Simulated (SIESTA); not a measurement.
**A series of single points on NiO2**

System: NiO2 (P-3m1, 3 atoms in the cell).
Method: Kohn-Sham DFT of a periodic cell, PBEsol, PseudoDojo 0.4 standard, converted to PSML, spin-polarised (SIESTA 5.4.2).

The 7 runs differ only in the geometry, by an even scaling of the cell at fixed fractional positions. The structure derives from a Materials Project entry.

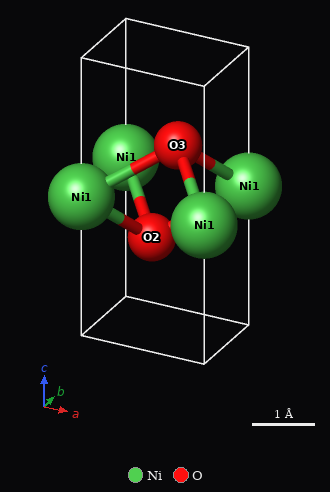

Figure 1. The structure of run 4 (ball-and-stick view of the cell of the calculation, seen slightly off an axis; atoms are numbered from 1 in the order of the input). An atom can appear more than once, as a periodic image.

## Input of run 4
```
SystemName                      NiO2
SystemLabel                     NiO2
NumberOfSpecies                 2
NumberOfAtoms                   3
%block ChemicalSpeciesLabel
  1  28 Ni
  2   8 O
%endblock ChemicalSpeciesLabel

LatticeConstant                 1.0 Ang
%block LatticeVectors
     2.7987818650     0.0000000000     0.0000000000
    -1.3993909325     2.4238161948     0.0000000000
     0.0000000000     0.0000000000     4.6182730000
%endblock LatticeVectors
AtomicCoordinatesFormat         Fractional
%block AtomicCoordinatesAndAtomicSpecies
     0.0000000000     0.0000000000     0.5000000000  1  Ni
     0.3333333333     0.6666666667     0.2939610000  2  O
     0.6666666667     0.3333333333     0.7060390000  2  O
%endblock AtomicCoordinatesAndAtomicSpecies

%block kgrid.MonkhorstPack
   11   0   0  0.0
    0  11   0  0.0
    0   0   6  0.0
%endblock kgrid.MonkhorstPack
XC.Functional                   GGA
XC.Authors                      PBEsol
PAO.BasisSize                   DZP
PAO.EnergyShift                 0.003 Ry
Mesh.Cutoff                     800 Ry
Spin                            polarized
%block DM.InitSpin
    1   1.000
    2   0.000
    3   0.000
%endblock DM.InitSpin
OccupationFunction              FD
ElectronicTemperature           0.05 eV
MaxSCFIterations                200
SCF.MustConverge                false
SCF.Mixer.Method                Pulay
SCF.Mixer.Weight                0.1
SCF.Mixer.History               10
SCF.DM.Tolerance                5.0e-05
SCF.H.Tolerance                 1.0e-03 eV
WriteForces                     true
Charge.Mulliken                 end
Charge.Hirshfeld                end
Charge.Voronoi                  end
SaveRho                         true
SaveElectrostaticPotential      true
%block PAO.Basis
  Ni 5
  n=3 0 2
    2.437 0.000
  n=4 0 2
    7.067 0.000
  n=3 1 2
    2.721 0.000
  n=4 1 1
    7.067
  n=3 2 2
    4.466 0.000
%endblock PAO.Basis
```

Command:
```bash
siesta NiO2.fdf > NiO2.out 2>&1
```

Run 3 has the same physical settings and fractional positions; its lattice vectors (Å) are:
```
   2.779998    0.000000    0.000000
  -1.389999    2.407548    0.000000
   0.000000    0.000000    4.587277
```

## Results, with one run withheld

```tsv
run	volume per atom (Å³)	free energy per atom, from the lowest run given (meV)	pressure (GPa)	gap on the mesh (eV)
1	9.816	15.84	11.27	0.88
2	10.025	4.60	6.12	0.86
3	10.234	?	?	?
4	10.443	0.00	−2.34	0.82
5	10.652	5.59	−6.13	0.80
6	10.861	15.81	−9.42	0.78
7	11.070	29.88	−12.09	0.76
```

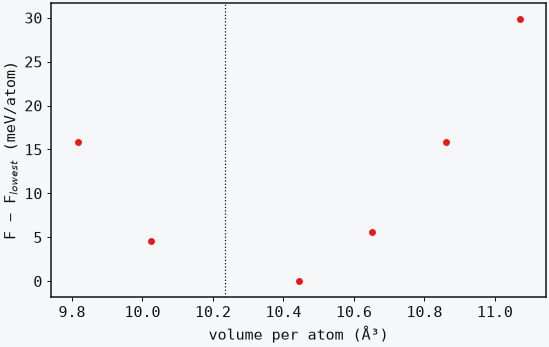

Figure 2. Free energy per atom of the runs given; the dotted line marks run 3.

Estimate the energy of run 3 from the others.

A cubic polynomial in V^(−2/3) (the Birch–Murnaghan form), fitted to the 6 runs given, misses them by at most 0.08 meV per atom. With x = V^(−2/3) − 0.20905 Å⁻², it reads F = 0.35131 − 1297.9 x + 3.2921e+05 x² + 2.1633e+05 x³ (meV per atom). At run 3 it gives −0.50 meV per atom, and the run itself gives −0.42. The slope of the fit gives a pressure −dF/dV of 1.65 GPa there, and the run prints 1.71 GPa. The two needn't agree exactly: the fit is approximate, and the printed stress carries an error of its own. The fit has its minimum at 10.316 Å³ per atom, where V d²F/dV² gives 203 GPa. Cell shape and fractional positions are held, so this is the stiffness under even scaling; the relaxed bulk modulus wasn't computed and can be far lower in a crystal of layers, chains or molecules like this one. The gap on the mesh goes, without turning, from 0.88 eV in run 1 to 0.76 eV in run 7; run 3 has 0.84 eV. These are gaps of this functional on this mesh, which can miss the band edges; they aren't the measured gap.

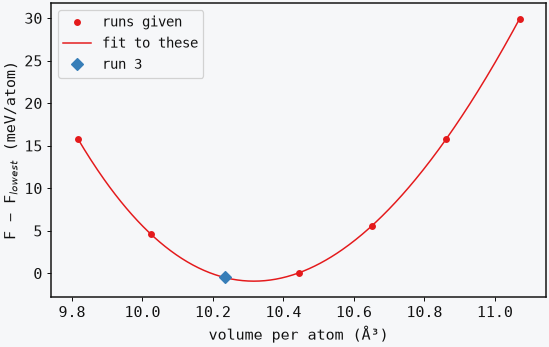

Figure 3. The fit and the withheld run.

## Some lines of the output (run 3)
```
[...]
outcell: Cell volume (Ang**3)        :     30.7025
stepf: Fermi-Dirac step function
siesta: Etot    =     -5430.014592
siesta: FreeEng =     -5430.015282
        iscf     Eharris(eV)        E_KS(eV)     FreeEng(eV)     dDmax    Ef(eV) dHmax(eV)
siesta: E_KS(eV) =            -5455.9534
siesta: E_KS - E_eggbox =     -5455.9534
siesta: Etot    =     -5455.953425
siesta: FreeEng =     -5455.953435
siesta:         Fermi =      -6.279130
siesta: Cell volume =         30.702547 Ang**3
    Orbital volume contribution        =           1.300666 eV
```

Notes: Points of doubt noted for this run: mulliken charges of long orbitals. Semilocal DFT without U tends to delocalise the d electrons of such compounds and to underestimate the gap. With a small basis of atomic orbitals these values can differ much from converged plane-wave results.

Timing: 7 timed runs behind this (PBEsol single point; inputs of 3 atoms) needed 53 to 60 s of wall time each (median 56 s), on one thread of AMD EPYC 9R45 (Zen 5). The hosts were shared, so the times are rough.
